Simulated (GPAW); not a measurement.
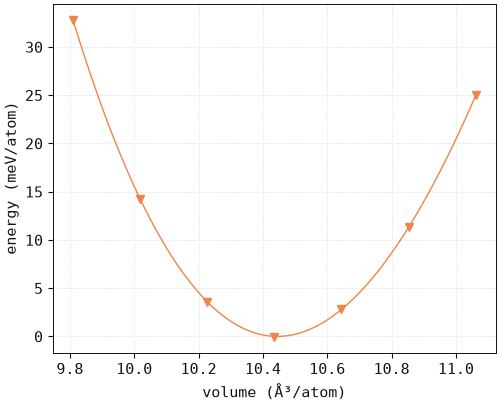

The figure shows the energy against volume for TiO₂, space group P4_2/mnm (No. 136).

Cell as given: a = 4.600 Å, b = 4.600 Å, c = 2.959 Å, α = 90.00°, β = 90.00°, γ = 90.00°; 6 atoms.

Computed with GPAW 26.7.0: PAW DFT in plane waves, on a grid or in atomic orbitals, no spin polarisation; energies at scaled volumes of the given cell, shape and fractions fixed, counted from the fit's minimum, third-order Birch-Murnaghan fit. Level: C09-vdW.

- k mesh: 4×4×6
- occupations: Fermi–Dirac
- smearing width: 0.05 eV
- potentials: GPAW PAW data sets (gpaw data 1.2.1)
- wave cutoff: 800 eV
- program settings: basis pw

Tabulate the plotted points.

| volume (Å³/atom) | energy (meV/atom) |
| --- | --- |
| 9.81 | 32.78 |
| 10.02 | 14.27 |
| 10.23 | 3.59 |
| 10.44 | −0.04 |
| 10.64 | 2.82 |
| 10.85 | 11.34 |
| 11.06 | 25.00 |

Limits of the calculation: coarse k mesh; the atomic fractions, and in a volume scan the shape, are frozen while scaling, which makes layered, chain and framework solids too stiff.

The C09-vdW equation of state behind this (6 atoms in its input) took 6.1 min of wall time on one thread of Intel Xeon Platinum 8375C (Ice Lake). The host was shared with other jobs, which can slow a run.
